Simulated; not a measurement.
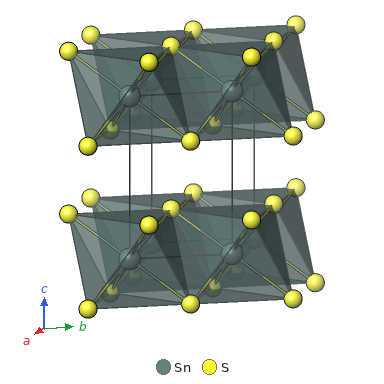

System: SnS₂, space group P-3m1 (No. 164). The picture shows the conventional cell.

The given structure:
```
Sn S
1.0
     3.59830    0.00000    0.00000
    -1.79920    3.11620    0.00000
     0.00000    0.00000    5.49400
Sn S
1 2
Direct
  0.00000 0.00000 0.00000
  0.66667 0.33333 0.26390
  0.33333 0.66667 0.73610
```

Calculation: periodic Kohn-Sham DFT of a crystal at fixed atoms, scaled to the stated factor times the given cell; pressure positive in compression. Level: PBE.

- method: all-electron PAW
- relativity: scalar
- k mesh: 10×10×6
- occupations: Fermi–Dirac
- smearing width: 0.01 eV
- nucleus: Gaussian

V(given) is 20.53 Å³/atom.

Describe the result: the pressure against V/V(given). The V/V(given) takes the values 0.96, 0.99, 1.02, 1.06.

The pressure falls from 14.4 GPa at V/V(given) 0.96 to 3.2 GPa at 1.06.

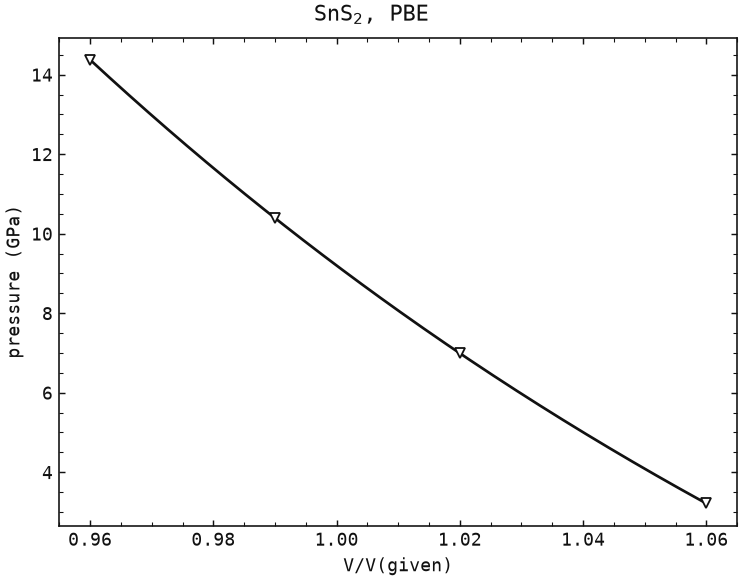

Keep in mind: field gradient without spin-orbit coupling on heavy atoms; the volumes run don't bracket the minimum of the energy, so any equilibrium value is extrapolated; the atomic fractions, and in a volume scan the shape, are frozen while scaling, which makes layered, chain and framework solids too stiff.

Timing: 4 timed runs behind this (inputs of 3 atoms) took 13 to 15 s of wall time each, on one thread of Arm Neoverse V1. Launch command: `dft run input.yaml --threads 1 --pin off --max-ram 4096MiB --backend cpu --events-out ev --progress --plain --runs-dir out`. The hosts were shared, so the times are rough. The program was a development build.
